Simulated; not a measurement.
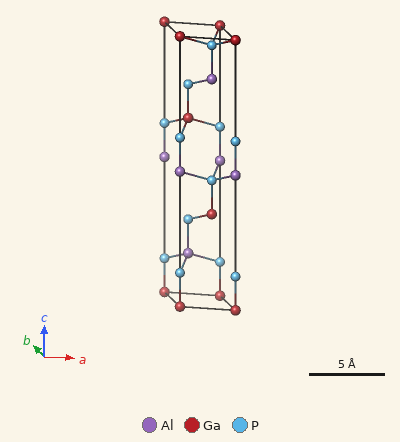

*The structure as given in the input (ball-and-stick view of the cell 3 times as large as that of the calculation, set on its symmetry axes, seen slightly off an axis). An atom can appear more than once, as a periodic image.*

Near neighbours in the periodic cell (some may lie outside the picture): Al has 4 P at 2.36 to 2.37 Å; Ga has 4 P at 2.36 Å; P has 3 Al at 2.36 Å and 1 Ga at 2.36 Å; P has 1 Al at 2.37 Å and 3 Ga at 2.36 Å.

Run report: AlGaP₂, geometry relaxation

System: AlGaP₂ (R3m, 4 atoms in the cell).
Method: DFT PBEsol, scalar-relativistic, plane waves, PAW, no spin polarisation.

The structure was made by swapping elements on the sites of another compound; it need not be a known phase. It belongs to a series of runs on one base structure; here: In -> Al on all its sites, cell and atoms relaxed.

Log
```
basis.fft_grid_basis auto: the FFT boxes are laid along the combinations [[1, 0, -1], [0, 1, -1], [0, 0, 1]] of the cell's own vectors, 3.860, 3.860 and 6.677 Å long. The dense box has 27×27×45 points. Along the cell's own vectors, as sized, it would have 45×45×45, 2.78 times as many. Of the 6 symmetry operations that the crystal satisfies within crystal.symmetry.tolerance (time reversal apart; of a slab, those that keep its plane) the dense box along the cell's own vectors carries 6, and the one as laid loses 4 of those. basis.fft_grid_basis: typed keeps the cell's own vectors: state it where this run's energies or levels are differenced outside the engine with another run's, or held beside a run that keeps those vectors.
Engine: dft, x86_64-unknown-linux-gnu
Pseudopotentials: kind: paw
Pseudopotential: Al, paw, valence charge 3, recommended cutoff 420 eV (normal), Al.paw
Pseudopotential: Ga, paw, valence charge 13, recommended cutoff 420 eV (normal), Ga.paw
Pseudopotential: P, paw, valence charge 5, recommended cutoff 420 eV (normal), P.paw
Functional definition: PBEsol
  exchange = pbesol_x
  correlation = pbesol_c
Crystal: 4 atoms, lattice volume = 81.197 Å³
Basis set: ecut = 420 eV, 1605 PW (Γ), FFT grids on a1−a3, a2−a3, a3, exchange–correlation on 54×54×90 points (8 copies of the dense FFT grid, shifted against one another)
Bands: 17, of which v1, the nominal top of the filled ones, is band 13 counted from 1 (12 counted from 0)
Symmetry: 6 space group operations
Space group: R3m (ITA 160), of the structure as read, at distance tolerance 4.3e-5 Å
k-points: 189 of 1728 (time reversal used)
Non-local potential: Al, projectors of the file, l = 0: 2, l = 1: 2, l = 2: 1
Non-local potential: Ga, projectors of the file, l = 0: 2, l = 1: 2, l = 2: 3, l = 3: 1
Non-local potential: P, projectors of the file, l = 0: 2, l = 1: 2, l = 2: 2
PAW form: soft (Blöchl's): semilocal exchange-correlation on the pseudo side does not see the compensation charge
PAW frozen core: Al, regenerated for the run's functional, and the local potential with it (the file was generated under x = pbe(κ = 0.804, μ = 0.2195149727645171), c = pbe(β = 0.06672455060314922))
PAW frozen core: Ga, regenerated for the run's functional, and the local potential with it (the file was generated under x = pbe(κ = 0.804, μ = 0.2195149727645171), c = pbe(β = 0.06672455060314922))
PAW frozen core: P, regenerated for the run's functional, and the local potential with it (the file was generated under x = pbe(κ = 0.804, μ = 0.2195149727645171), c = pbe(β = 0.06672455060314922))
PAW one-centre angular grid: Al, 110 points (default); XC on 64 Gauss nodes
PAW one-centre angular grid: Ga, 590 points (default); XC on 64 Gauss nodes
PAW one-centre angular grid: P, 110 points (default); XC on 64 Gauss nodes
Initial density: superposition of atomic densities (neutral atoms: chi_scale 0, normalization atom), corrected by the library's trained network
Initial wavefunctions: pseudopotential atomic-orbital guess
Functional: x = pbesol(κ = 0.804, μ = 0.12345679012345678), c = pbesol(β = 0.046)
SCF iter   1: F=—  HF=-5749.789811 eV  |F-HF|=—  |Δ(HF+E_count)|=         —  Δρ=4.20e-3  dr2=2.47e-2  ethr=1.77e-3  ⟨swp⟩=7.2  Hψ=20693  notcnv=0
preconditioner: auto → none  [insulator: Δε(μ)=1.407 eV  Ē_g=12.193 eV  σ=0.020 eV  W_gap=1.00  n_scr=16 (ndim 8)  ℏωp=21.0 eV  f_vac=0.000  D(μ)=0.00/eV (n_scr^D=0)  ε∞_Penn≈4.0]
SCF iter   2: F=—  HF=-5749.780355 eV  |F-HF|=—  |Δ(HF+E_count)|=   9.46e-3  Δρ=1.40e-3  dr2=1.49e-3  ethr=9.50e-5  ⟨swp⟩=3.6  Hψ=8621  notcnv=0
SCF iter   3: F=—  HF=-5749.780158 eV  |F-HF|=—  |Δ(HF+E_count)|=   1.97e-4  Δρ=4.85e-4  dr2=2.17e-4  ethr=5.74e-6  ⟨swp⟩=2.1  Hψ=6405  notcnv=0
SCF iter   4: F=—  HF=-5749.780150 eV  |F-HF|=—  |Δ(HF+E_count)|=   7.71e-6  Δρ=2.18e-4  dr2=3.19e-5  ethr=8.34e-7  ⟨swp⟩=2.0  Hψ=5677  notcnv=0
SCF iter   5: F=—  HF=-5749.780179 eV  |F-HF|=—  |Δ(HF+E_count)|=   2.87e-5  Δρ=4.39e-5  dr2=1.53e-6  ethr=1.23e-7  ⟨swp⟩=2.0  Hψ=5667  notcnv=0
SCF iter   6: F=—  HF=-5749.780179 eV  |F-HF|=—  |Δ(HF+E_count)|=   4.71e-7  Δρ=1.84e-5  dr2=6.20e-7  ethr=5.87e-9  ⟨swp⟩=3.6  Hψ=6299  notcnv=0
SCF iter   7: F=-5749.780179 eV  HF=-5749.780179 eV  |F-HF|=2.82e-8  |Δ(HF+E_count)|=   9.02e-8  Δρ=4.65e-6  dr2=4.46e-8  ethr=3.85e-10  ⟨swp⟩=4.9  Hψ=17273  notcnv=0
SCF 1 converged in 7 iterations: F = -5749.780179 eV  dr2 = 4.46e-8
  greatest PAW one-centre occupation: 0.994 electrons in one spin orbital (limit 2), on the Ga atom at site 1 (counted from 0), in its partial waves of l = 2
relax step   1: F+E_penalty+E_count = -5749.78017889 eV  Δ(F+E_penalty+E_count) = +0.000e0 eV  max|allowed force component| = 2.730e-2 eV/Å  Δτ_max = 0.0000 Å  P = -0.000 GPa  Ω = 81.197 Å³  (7 SCF iters, dr2 threshold 1.00e-7 eV, accepted)
Basis set: ecut = 420 eV, 1617 PW (Γ), FFT grids on a1−a3, a2−a3, a3, exchange–correlation on 54×54×90 points (8 copies of the dense FFT grid, shifted against one another)
Initial density: handed on by an earlier stage of this run
Initial wavefunctions: those handed on with the density
iter 1 solved again at ethr=5.52e-8 eV; its pass at ethr=3.10e-3 eV (dr2=1.43e-5 eV) is discarded
SCF iter   1: F=—  HF=-5749.780236 eV  |F-HF|=—  |Δ(HF+E_count)|=         —  Δρ=1.42e-4  dr2=1.99e-5  ethr=5.52e-8  ⟨swp⟩=3.0  Hψ=21975  notcnv=0
preconditioner: auto → none  [insulator: Δε(μ)=1.450 eV  Ē_g=12.203 eV  σ=0.020 eV  W_gap=1.00  n_scr=16 (ndim 8)  ℏωp=21.0 eV  f_vac=0.000  D(μ)=0.00/eV (n_scr^D=0)  ε∞_Penn≈4.0]
SCF iter   2: F=—  HF=-5749.780251 eV  |F-HF|=—  |Δ(HF+E_count)|=   1.56e-5  Δρ=6.08e-5  dr2=2.56e-6  ethr=5.52e-8  ⟨swp⟩=2.0  Hψ=4574  notcnv=0
SCF iter   3: F=—  HF=-5749.780251 eV  |F-HF|=—  |Δ(HF+E_count)|=   6.55e-8  Δρ=2.17e-5  dr2=1.36e-6  ethr=9.84e-9  ⟨swp⟩=3.0  Hψ=5897  notcnv=0
SCF iter   4: F=—  HF=-5749.780251 eV  |F-HF|=—  |Δ(HF+E_count)|=   3.13e-7  Δρ=9.63e-6  dr2=8.57e-8  ethr=5.23e-9  ⟨swp⟩=2.3  Hψ=4781  notcnv=0
SCF iter   5: F=-5749.780251 eV  HF=-5749.780251 eV  |F-HF|=4.39e-9  |Δ(HF+E_count)|=   3.63e-9  Δρ=3.14e-6  dr2=8.88e-9  ethr=1.79e-10  ⟨swp⟩=6.5  Hψ=14559  notcnv=0
SCF 2 converged in 5 iterations: F = -5749.780251 eV  dr2 = 8.88e-9
relax step   2: F+E_penalty+E_count = -5749.78025098 eV  Δ(F+E_penalty+E_count) = -7.209e-5 eV  max|allowed force component| = 1.815e-3 eV/Å  Δτ_max = 0.0024 Å  P = -0.001 GPa  Ω = 81.197 Å³  energy of the carried Pulay correction = -7.470e-9 eV  (5 SCF iters, dr2 threshold 4.66e-8 eV, accepted)
Initial wavefunctions: pseudopotential atomic-orbital guess (no wavefunctions were taken with the density)
iter 1 solved again at ethr=4.57e-7 eV; its pass at ethr=3.10e-3 eV (dr2=1.19e-4 eV) is discarded
SCF iter   1: F=—  HF=-5749.780214 eV  |F-HF|=—  |Δ(HF+E_count)|=         —  Δρ=4.92e-5  dr2=4.93e-8  ethr=4.57e-7  ⟨swp⟩=3.2  Hψ=29176  notcnv=0
eigensolver tolerance schedule: the retry pair's looser diagonalisation over-reported the residual by 2406.22 of it (diagonalisation noise at 0.55 of the residual, at the tolerance the schedule requests for it); recorded, not acted on — ethr = c·dr2/N_el stays at c = 1.0e-1
preconditioner: auto → none  [insulator: Δε(μ)=1.450 eV  Ē_g=12.204 eV  σ=0.020 eV  W_gap=1.00  n_scr=16 (ndim 8)  ℏωp=21.0 eV  f_vac=0.000  D(μ)=0.00/eV (n_scr^D=0)  ε∞_Penn≈4.0]
SCF iter   2: F=—  HF=-5749.780245 eV  |F-HF|=—  |Δ(HF+E_count)|=   3.08e-5  Δρ=2.46e-5  dr2=1.36e-8  ethr=1.90e-10  ⟨swp⟩=3.2  Hψ=7036  notcnv=0
SCF iter   3: F=—  HF=-5749.780248 eV  |F-HF|=—  |Δ(HF+E_count)|=   2.57e-6  Δρ=6.96e-6  dr2=4.40e-9  ethr=5.24e-11  ⟨swp⟩=2.0  Hψ=5829  notcnv=0
SCF iter   4: F=-5749.780248 eV  HF=-5749.780248 eV  |F-HF|=3.24e-10  |Δ(HF+E_count)|=   2.13e-7  Δρ=4.37e-7  dr2=1.45e-10  ethr=1.00e-12  ⟨swp⟩=5.4  Hψ=18546  notcnv=0
SCF 3 converged in 4 iterations: F = -5749.780248 eV  dr2 = 1.45e-10
relax step   3: F+E_penalty+E_count = -5749.78024773 eV  Δ(F+E_penalty+E_count) = +3.253e-6 eV  max|allowed force component| = 1.818e-3 eV/Å  Δτ_max = 0.0000 Å  P = -0.001 GPa  Ω = 81.197 Å³  stress off target by 3.35e-2 GPa  SCF on the basis re-selected at this cell (its energy is not comparable with the rows above)  (4 SCF iters)
```

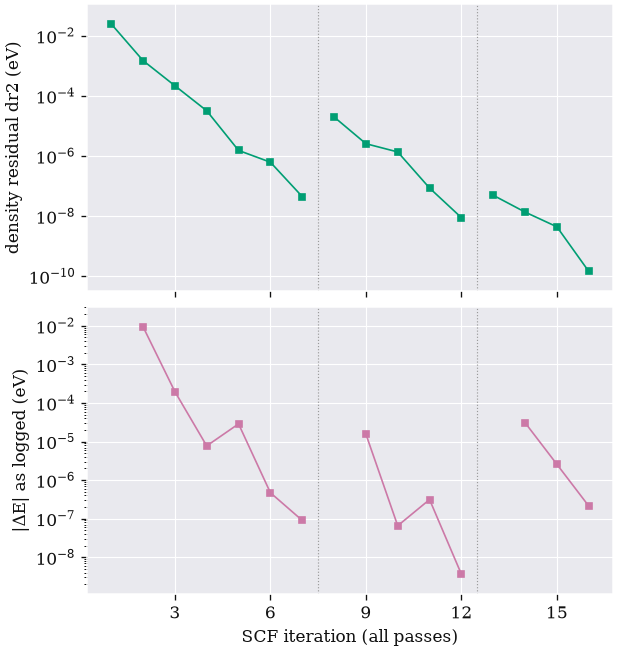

*Convergence of the self-consistent field: density residual dr2 and size of the energy change against the SCF iteration. The dotted lines part the SCF passes of the relaxation: geometry steps, rejected trials and re-solves on a re-selected basis.*

The passes take 7, 5 and 4 iterations.

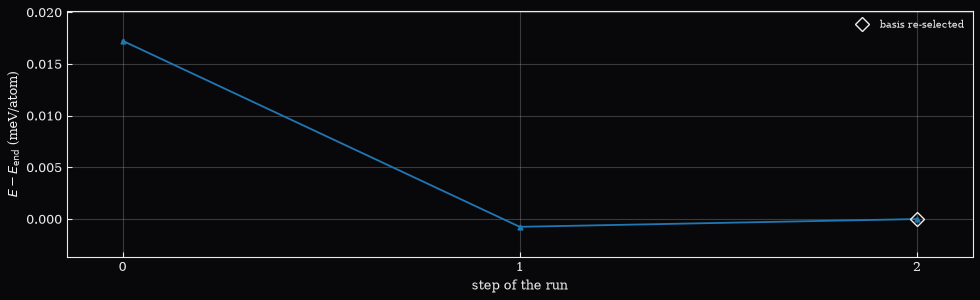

*Progress of the relaxation, step by step (the first geometry is step 0 here and step 1 in the log).*

Over 1 geometry step the energy falls by next to nothing (0.0 meV per atom). The largest force component goes from 0.027 to 0.0018 eV/Å. The pressure goes from 0.00 to 0.00 GPa. No atom moves by more than 0.005 Å relative to the cell. The space group stays R3m (No. 160). A last SCF at the same geometry on a re-selected plane-wave basis shifts the energy by +0.0 meV per atom. (Atoms are counted from 1 in the order of the input.)

```
basis re-selected at this cell: Δ(F+E_penalty+E_count) = +3.253e-6 eV, ΔP = +0.000 GPa vs the last step (what re-selecting the basis moved, of the pressure what is left beyond the Pulay correction that the steps carried, after the strain that the cell walked since its last selection, with what the two solves' SCF thresholds leave and, on support functions, any second-order correction that the steps lacked; it is no measure of the basis error at this ecutwfc). This SCF's stress stands 3.35e-2 GPa from its target on what of the cell is left free (relax.cell.stress_tol is 1.00e-1 GPa) and its largest allowed force component is 1.82e-3 eV/Å (relax.f_tol is 1.00e-2 eV/Å): within both
SCF converged after 4 iterations
Free energy (F): -5749.780248 eV
Harris-Foulkes:  -5749.780248 eV  (|F-HF|=3.24e-10)
Internal energy: -5749.780248 eV  (E = F + TS)
E sigma→0 (E₀):  -5749.780248 eV
Fermi energy:    6.720998 eV
--- Per-component energies (eV) ---
  E_band       = -64.151747
  E_kinetic    = 279.737703
  E_local      = -2653.211012  (includes V_loc(G=0)·N_el)
  E_nonlocal   = 505.138758
  E_hartree    = 1221.873449
  E_xc         = -230.155772
  E_vxc        = -208.951702  (∫ρ·V_xc dr)
  E_paw        = -3512.910454  (= ΣΔE_a)
  E_vpaw       = -430.612117  (= ΣTr[D̂ρ^β])
  E_aug_tail   = -0.000106  (compensation charges beyond the density's cutoff)
  E_ewald      = -1361.227122
  E_core_change = 0.974309  (= ΣΔE_core)
  E_smearing   = -0.000000  (= −TS)
  E_closure    = 0.000000  (closes the sum)
  Σ components = -5749.780248   (vs F -5749.780248, Δ=0.00e0)
--- Forces (eV/Å), atoms counted from 1 ---
  atom   1  Al     0.00000000    -0.00000000     0.00147570
  atom   2  Ga     0.00000000    -0.00000000    -0.00181814
  atom   3  P     -0.00000000    -0.00000000    -0.00065290
  atom   4  P     -0.00000000     0.00000000     0.00099488
  max |Σ_I F_I| component: 4.67e-7 eV/Å
--- Stress (GPa, compression-positive) ---
        0.015595       0.000000      -0.000000
        0.000000       0.015595       0.000000
       -0.000000       0.000000      -0.033502
  P = ⅓ Tr σ = -0.0008 GPa (-0.008 kbar)
--- Band table (eV; the first three rows and the last of 189) ---
  k-point 0: bands = ["-8.3990", "-8.3429", "-8.3429", "-8.2585", "-8.2585", "-6.0568", "-4.1217", "-0.1475", "5.0272", "5.0272", "5.9719", "5.9961", "5.9961", "7.7912", "8.8438", "10.1379", "10.1412"]
  k-point 1: bands = ["-8.3986", "-8.3451", "-8.3403", "-8.2599", "-8.2582", "-5.9788", "-4.0710", "-0.0841", "4.4903", "4.9359", "5.3488", "5.8266", "5.8683", "8.3416", "9.2514", "10.0125", "10.3897"]
  k-point 2: bands = ["-8.3996", "-8.3491", "-8.3336", "-8.2636", "-8.2571", "-5.7488", "-3.9280", "0.0870", "3.4632", "4.2126", "4.7139", "5.4334", "5.5480", "8.8742", "9.5552", "9.9096", "10.7767"]
  k-point 188: bands = ["-8.4002", "-8.3429", "-8.3429", "-8.2585", "-8.2585", "-5.5324", "-5.0909", "2.1382", "2.7298", "5.2863", "5.2863", "5.5742", "5.5742", "8.2895", "8.9921", "10.8020", "10.8020"]
--- Relaxed structure (2 steps of the walk, 2 accepted, 1 SCFs on fresh bases) ---
  F+E_penalty+E_count = -5749.78024773 eV   max|allowed force component| = 1.818e-3 eV/Å   (the final SCF, on the basis selected at the relaxed cell)
  cell:  # Å, volume = 81.1967 Å³
    - [1.9286283865228413, 1.1134941181257159, 6.301598266705522]
    - [-1.9286283865228413, 1.1134941181257159, 6.301598266705522]
    - [1.0982692910561437e-34, -2.2269882362514317, 6.301598266705522]
  atoms:
    - { symbol: Al, position: [0.4998768366324477, 0.4998768366324477, 0.4998768366324477] }
    - { symbol: Ga, position: [7.623460747416007e-5, 7.623460747416007e-5, 7.62346074741601e-5] }
    - { symbol: P, position: [0.12495369481969874, 0.12495369481969874, 0.12495369481969874] }
    - { symbol: P, position: [0.6250922338403795, 0.6250922338403795, 0.6250922338403795] }
```

Trajectory as extended XYZ (Å, eV, eV/Å), 3 frames, from step=1 to step=3
```
4
Lattice="1.9298 1.1142 6.2938 -1.9298 1.1142 6.2938 0.0000 -2.2284 6.2938" Properties=species:S:1:pos:R:3:forces:R:3 step=1 energy=-5749.78018 pressure_GPa=-0.00
Al    0.0000    0.0000    9.4361    0.0000   0.0000   0.0273
Ga    0.0000    0.0000    0.0008    0.0000   0.0000  -0.0015
P     0.0000    0.0000    2.3609    0.0000   0.0000  -0.0102
P     0.0000    0.0000   11.8041    0.0000   0.0000  -0.0157
4
Lattice="1.9286 1.1135 6.3016 -1.9286 1.1135 6.3016 0.0000 -2.2270 6.3016" Properties=species:S:1:pos:R:3:forces:R:3 step=2 energy=-5749.78025 pressure_GPa=-0.00
Al    0.0000    0.0000    9.4501    0.0000   0.0000   0.0015
Ga    0.0000    0.0000    0.0014    0.0000   0.0000  -0.0018
P     0.0000    0.0000    2.3622    0.0000   0.0000  -0.0006
P     0.0000    0.0000   11.8172    0.0000   0.0000   0.0010
4
Lattice="1.9286 1.1135 6.3016 -1.9286 1.1135 6.3016 0.0000 -2.2270 6.3016" Properties=species:S:1:pos:R:3:forces:R:3 step=3 energy=-5749.78025 pressure_GPa=-0.00
Al    0.0000    0.0000    9.4501    0.0000   0.0000   0.0015
Ga    0.0000    0.0000    0.0014    0.0000   0.0000  -0.0018
P     0.0000    0.0000    2.3622    0.0000   0.0000  -0.0007
P     0.0000    0.0000   11.8172    0.0000   0.0000   0.0010
```

This output came from the following input.

The input
```yaml
crystal:
  lattice:
    - [1.9298156836, 1.1141796044, 6.293844153]
    - [-1.9298156836, 1.1141796044, 6.293844153]
    - [0.0, -2.2283592088, 6.293844153]
  atoms:
    - { symbol: Al, position: [0.4997504779, 0.4997504779, 0.4997504779] }
    - { symbol: Ga, position: [4.3355e-05, 4.3355e-05, 4.3355e-05] }
    - { symbol: P, position: [0.125036696, 0.125036696, 0.125036696] }
    - { symbol: P, position: [0.625168471, 0.625168471, 0.625168471] }
basis:
  ecutwfc: 420
kpoints:
  mp_grid: { grid: [12, 12, 12] }
hamiltonian:
  xc: pbesol
scf:
  occupations: { method: gaussian, width: 0.02 }
output:
  forces: true
  stress: true
  eigenvalues: true
relax:
  adjacent_minimum: "off"
  f_tol: 0.01
  max_steps: 60
  cell: { stress_tol: 0.1 }
```

Launch command:
```bash
dft run input.yaml --threads 2 --pin off --max-ram 5120MiB --backend cpu --events-out ev --progress --plain --runs-dir out
```

Summary

- outcome: converged
- space group (tolerance 0.01 Å): R3m (160)
- electrons treated: 26
- free energy: −5749.7802 eV
- Fermi energy: 6.721 eV
- gap on the k-point mesh: 1.45 eV
- pressure: 0.00 GPa
- final volume: 81.20 Å³
- largest force (length of the vector) at the end: 0.002 eV/Å
- final cell: a = 6.684 Å, b = 6.684 Å, c = 6.684 Å, α = 33.54°, β = 33.54°, γ = 33.54°
- hardware: 2 threads of Intel Xeon @ 2.50GHz (Skylake/Cascade Lake), 32 GiB of memory available, shared host
- wall time: 55 s (CPU time 1.8 min)
- peak memory: 0.66 GiB
